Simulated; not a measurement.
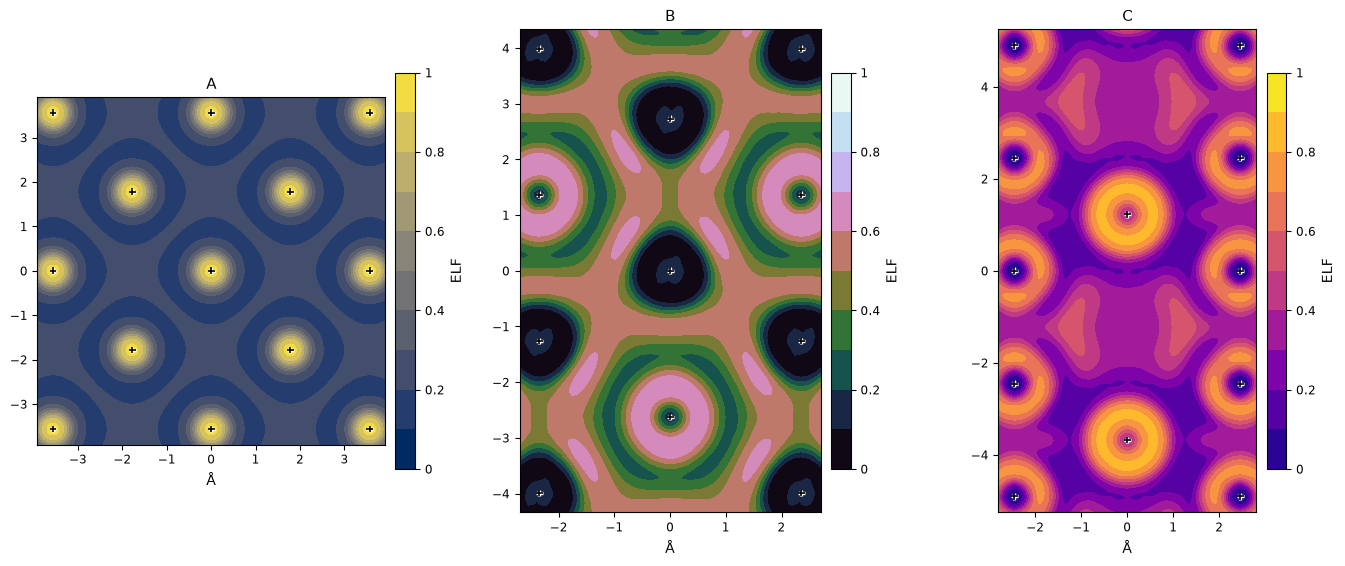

The ELF of 3 systems, each on a plane through atoms (crosses mark nuclei in the plane).

These are results of DFT PBEsol, scalar-relativistic, plane waves, PAW, not measurements.

System 1: W3O, the (001) plane of the conventional cell. Space group P4₂/mmc; a structure from a database of computed crystals, not necessarily the ambient phase; changed on purpose from its base cell (strain +0.015 along x and y, +0.000 along z, atoms carried along); computed pressure about −7 GPa in this cell.

```
W O
1.0
     4.90382    0.00000    0.00000
     0.00000    4.90382    0.00000
     0.00000    0.00000    4.83135
W O
6 2
Direct
  0.50000 0.25000 0.00000
  0.00000 0.00000 0.75000
  0.25000 0.50000 0.50000
  0.50000 0.75000 0.00000
  0.00000 0.00000 0.25000
  0.75000 0.50000 0.50000
  0.50000 0.00000 0.50000
  0.00000 0.50000 0.00000
```

System 2: Cu, the (001) plane of the conventional cell. Space group Fm-3m; computed without spin polarisation.

```
CELL_PARAMETERS angstrom
3.56337 0.00000 0.00000
0.00000 3.56337 0.00000
0.00000 0.00000 3.56337
ATOMIC_POSITIONS crystal
Cu 0.00000 0.00000 0.00000
Cu 0.50000 0.50000 0.00000
Cu 0.50000 0.00000 0.50000
Cu 0.00000 0.50000 0.50000
```

System 3: Al2Ru, the (001) plane of the conventional cell. Space group Fddd; a cell that goes back to a database of computed crystals (as listed there, or changed since), not necessarily the ambient phase; computed without spin polarisation.

```
CELL_PARAMETERS angstrom
4.70495 0.00000 0.00000
0.00000 7.97967 0.00000
0.00000 0.00000 8.78305
ATOMIC_POSITIONS crystal
Al 0.25000 0.07906 0.25000
Al 0.75000 0.57906 0.25000
Al 0.75000 0.07906 0.75000
Al 0.25000 0.57906 0.75000
Al 0.25000 0.42094 0.25000
Al 0.75000 0.92094 0.25000
Al 0.75000 0.42094 0.75000
Al 0.25000 0.92094 0.75000
Al 0.00000 0.17094 0.00000
Al 0.50000 0.67094 0.00000
Al 0.50000 0.17094 0.50000
Al 0.00000 0.67094 0.50000
Al 0.50000 0.32906 0.00000
Al 0.00000 0.82906 0.00000
Al 0.00000 0.32906 0.50000
Al 0.50000 0.82906 0.50000
Ru 0.75000 0.25000 0.25000
Ru 0.25000 0.75000 0.25000
Ru 0.25000 0.25000 0.75000
Ru 0.75000 0.75000 0.75000
Ru 0.50000 0.00000 0.00000
Ru 0.00000 0.50000 0.00000
Ru 0.00000 0.00000 0.50000
Ru 0.50000 0.50000 0.50000
```

Q: Match each panel to its system.

A: Panel A is system 2, Cu: the plane holds Cu. Cu–Cu (2.52 Å): the ELF is about 0.20 at the midpoint; no shared electron pair shows on this line. Panel B is system 3, Al2Ru: the plane holds Al and Ru. Al–Ru (2.63 Å): the ELF is about 0.40 at the midpoint. Panel C is system 1, W3O: the plane holds W and O.

Wall times: PBEsol cell relaxation, 2.3 s on 4 threads; PBEsol single point (2 runs, 6 to 8 atoms), 15 to 16 s each on 1 to 2 threads. They ran on Intel Xeon 6975P-C (Granite Rapids) or Intel Xeon at 2.7 GHz. Launch command of the longest: `dft run input.yaml --threads 2 --pin off --max-ram 5120MiB --backend cpu --events-out ev --progress --plain --runs-dir out`. This isn't a like-for-like benchmark. The hosts were shared with other jobs. The program was a development build.
